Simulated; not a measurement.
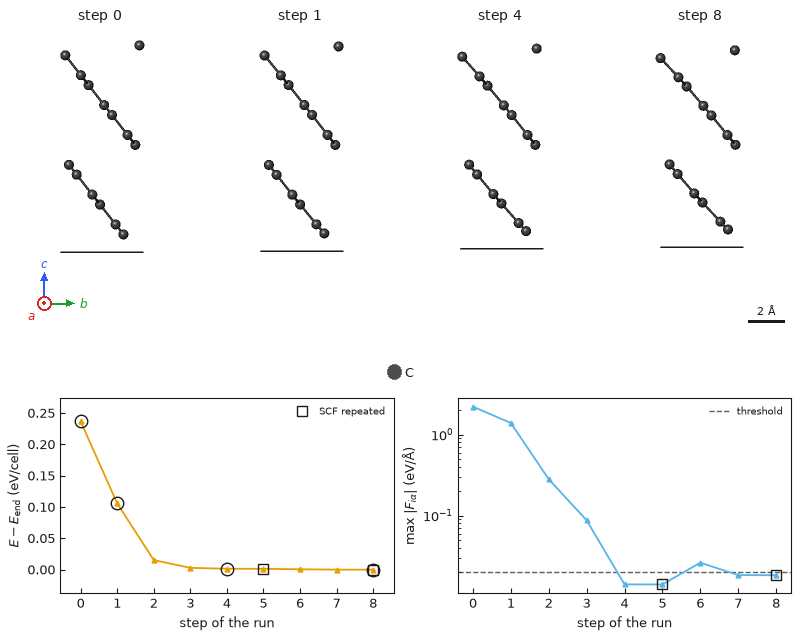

Frames of a relaxation of a slab of composition C (cut from the C2/m phase), marked on the history of the run. Style: ball-and-stick. Shown: the 3 × 1 repeat of the cell, outlined in the plane, without the vacuum, along the a axis.

Case: (1 1 1) slab, atoms relaxed. The slab is the (1 1 1) face of C.

Method: DFT PBEsol, scalar-relativistic, plane waves, PAW.

Input file:
```yaml
crystal:
  lattice:
    - [2.4588653568, 0.0, 0.0]
    - [-0.0082156207, 4.6028676067, 0.0]
    - [0.0, 0.0, 25.6256818996]
  atoms:
    - { symbol: C, position: [0.749205201, 0.7626120255, 0.2926751385] }
    - { symbol: C, position: [0.2488891958, 0.6675969581, 0.3144920543] }
    - { symbol: C, position: [0.2482523995, 0.4777165173, 0.3581472731] }
    - { symbol: C, position: [0.7479363943, 0.3827014499, 0.3799641888] }
    - { symbol: C, position: [0.7472995979, 0.1928210092, 0.4236194076] }
    - { symbol: C, position: [0.2469835927, 0.0978059417, 0.4454363234] }
    - { symbol: C, position: [0.2463467963, 0.907925501, 0.4890915421] }
    - { symbol: C, position: [0.7460307911, 0.8129104335, 0.5109084579] }
    - { symbol: C, position: [0.7453939948, 0.6230299928, 0.5545636766] }
    - { symbol: C, position: [0.2450779895, 0.5280149253, 0.5763805924] }
    - { symbol: C, position: [0.2444411932, 0.3381344846, 0.6200358112] }
    - { symbol: C, position: [0.744125188, 0.2431194171, 0.6418527269] }
    - { symbol: C, position: [0.7434883916, 0.0532389764, 0.6855079457] }
    - { symbol: C, position: [0.2431723864, 0.958223909, 0.7073248615] }
basis:
  ecutwfc: 420
kpoints:
  mp_grid: { grid: [11, 6, 1] }
hamiltonian:
  xc: pbesol
scf:
  occupations: { method: gaussian, width: 0.05 }
output:
  forces: true
  eigenvalues: true
  write_density: true
  write_potential: true
  elf: true
  volumetric_format: npy
relax:
  adjacent_minimum: "off"
  f_tol: 0.02
  max_steps: 60
efield:
  axis: 3
  dipole_correction: true
  ramp_width: 0.04
```

Launched with:
```bash
dft run input.yaml --threads 1 --pin off --max-ram 2560MiB --backend cpu --events-out ev --progress --plain --runs-dir out
```

Q: What happens along the run?

A: The largest moves relative to the structure's centre, 0.38 Å, are those of C1 and C14. C14 goes at 43° to the normal (−c side). The cell doesn't change. Near-neighbour distances that change, for instance: C12–C13 1.420 → 1.470 Å, C13–C14 1.420 → 1.375 Å, C10–C11 1.420 → 1.431 Å, C11–C12 1.420 → 1.413 Å. Among the angles between lasting bonds that change: C2–C1–C2 120.0° → 126.8°, C1–C2–C3 120.0° → 116.6°. The energy falls by 0.237 eV per cell of the calculation in 6 accepted moves (8 points after the start). Largest force component: 2.2 eV/Å at the start, 0.018 eV/Å at the end. 2 steps only repeated the SCF at the same geometry. The run took 17 min on 1 thread of Arm Neoverse N1 (shared host), peak memory 0.6 GiB. From step 0 to 1: C atoms move most (0.08 Å), energy −0.131 eV per cell of the calculation. From step 1 to 4: C atoms move most (0.16 Å), energy −0.104 eV per cell of the calculation. From step 4 to 8: C atoms move most (0.14 Å), energy −1.4 meV per cell of the calculation.

| step | E − E(0), meV/atom | largest force component, eV/Å | note |
| --- | --- | --- | --- |
| 0 | 0.00 | 2.2121 |  |
| 1 | -9.35 | 1.3900 |  |
| 2 | -15.81 | 0.2809 |  |
| 3 | -16.69 | 0.0873 |  |
| 4 | -16.80 | 0.0141 |  |
| 5 | -16.80 | 0.0141 | same geometry, SCF repeated |
| 6 | -16.86 | 0.0262 |  |
| 7 | -16.89 | 0.0184 |  |
| 8 | -16.89 | 0.0183 | same geometry, SCF repeated |
